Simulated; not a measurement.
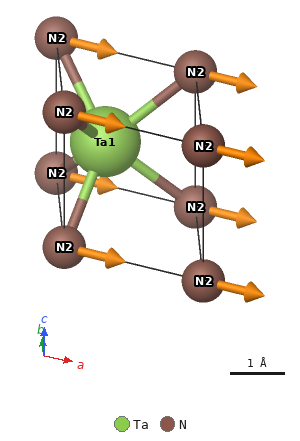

One vibrational mode of a crystal of TaN relaxed at 4 GPa at the zone centre. The orange arrows are the displacements of the atoms (eigenvector over the root of the mass), of arbitrary overall length and sign. Style: ball-and-stick. Shown: the cell of the calculation, from a free direction.

The calculation used DFT PBEsol, scalar-relativistic, plane waves, PAW. (plane-wave cutoff 420 eV; k-point mesh 18 × 18 × 14; occupations fermi dirac; smearing width 0.15 eV; target pressure 4 GPa; no spin polarisation)

The frequencies depend somewhat on the k-mesh and the smearing.

Question: Describe the mode and give its frequency.

Answer: This is the E′ mode (doubly degenerate; one member of the set is drawn) at 541 cm⁻¹, the lowest optical level, infrared- and Raman-active by symmetry. The N sublattice moves against the Ta sublattice, along a; the kinetic energy is shared as N 93 %, Ta 7 %. In this calculation the crystal has no gap, so free carriers would screen its infrared response.

Timing: the PBEsol phonon run behind this took 3 min (wall time) on one thread of Intel Xeon at 2.5 GHz (Skylake/Cascade Lake), with a peak memory of 0.87 GiB. The host was shared, so the time is rough. The program was a development build.
